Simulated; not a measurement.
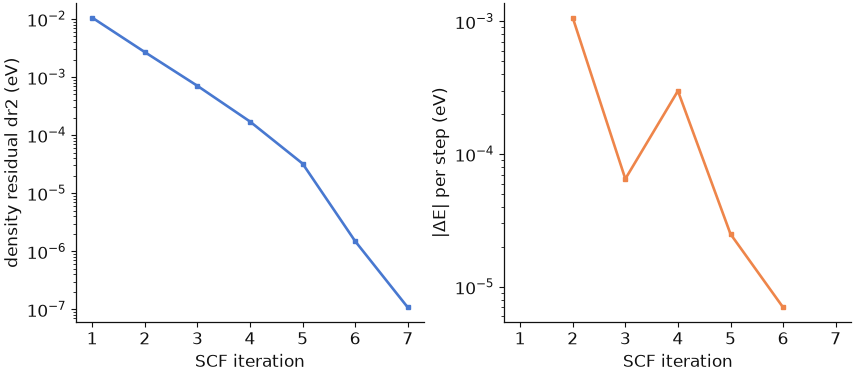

The plot shows the SCF iterations of a calculation: density residual dr2, step-to-step change of the Harris–Foulkes energy. Energy differences below 3 × 10⁻⁶ eV aren't drawn. The starting density is a sum of atomic densities corrected by a trained network.

SrGa2 (3 atoms in the cell), run with an electronic-structure code.

```
crystal:
  lattice:
    - [4.3665853745, 0.0, 0.0]
    - [-2.1832926872, 3.7815738621, 0.0]
    - [0.0, 0.0, 4.7858292978]
  atoms:
    - { symbol: Sr, position: [0.0, 0.0, 0.0] }
    - { symbol: Ga, position: [0.3333333333, 0.6666666667, 0.5] }
    - { symbol: Ga, position: [0.6666666667, 0.3333333333, 0.5] }
  symmetry: { detect: false }
basis:
  ecutwfc: 420
kpoints:
  mp_grid: { grid: [10, 10, 8] }
hamiltonian:
  xc: pbe
scf:
  occupations: { method: gaussian, width: 0.1 }
output:
  forces: true
  eigenvalues: true
  stress: true
```

Launched with:
```bash
dft run input.yaml --threads 1 --pin off --max-ram 2560MiB --backend cpu --events-out ev --progress --plain --runs-dir out
```

Question: Was self-consistency reached?

Answer: It did not finish: the time limit cut it off after 7 iterations. The residual is still falling at the last step (down to 1.1 × 10⁻⁷).

Question: What is the residual at the start and at the end?

Answer: It starts near 0.01 and ends near 10⁻⁷ eV.

The run behind this (3 atoms in its input) was stopped at its time limit after 71 s of wall time on one thread of Arm Neoverse V1, with a peak memory of 0.8 GiB. The host was shared with other jobs. The program was a development build.
